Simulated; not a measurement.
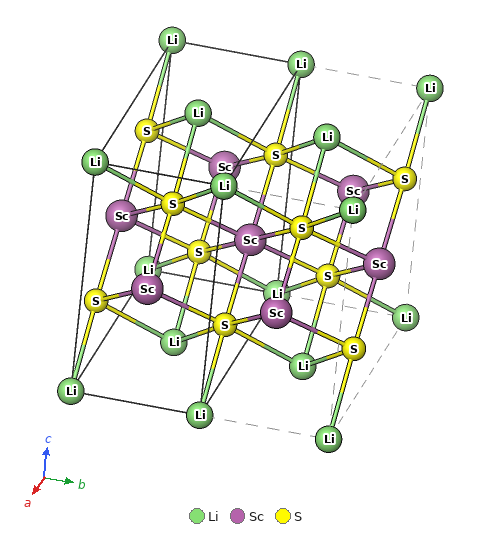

The crystal in a ball-and-stick representation, seen from a general direction. The solid box is one conventional unit cell, and 1×2×1 cells are shown.

LiScS2, space group C2/m (No. 12), a = 6.29 Å, b = 3.61 Å, c = 6.34 Å, α = 90.00°, β = 108.15°, γ = 90.00°.

Run with DFT PBEsol, scalar-relativistic, plane waves, PAW and these settings: plane-wave cutoff 420 eV, k-points about 0.23 Å⁻¹ apart, Gaussian smearing of 0.02 eV, no spin polarisation.

Classify it as metallic or gapped, with the value.

Answer. A semiconductor at this level, with a gap of 1.34 eV on the k-mesh (the true edges may lie between mesh points, so the gap can be somewhat smaller).

How far is the cell from zero pressure?

Answer. The computed pressure is 2.2 GPa (compressed: it would expand).

Starting structure: a structure listed in the Materials Project. The cell was then strained or its atoms displaced on purpose. A calculation with the program used it as input.

Run time: the PBEsol single point behind this (4 atoms in its input) took 31 s (wall time) on one thread (processor not recorded). Command: `dft run input.yaml --threads 1 --pin off --max-ram 1331MiB --backend cpu --events-out ev --progress --plain --runs-dir out`. The program was a development build.
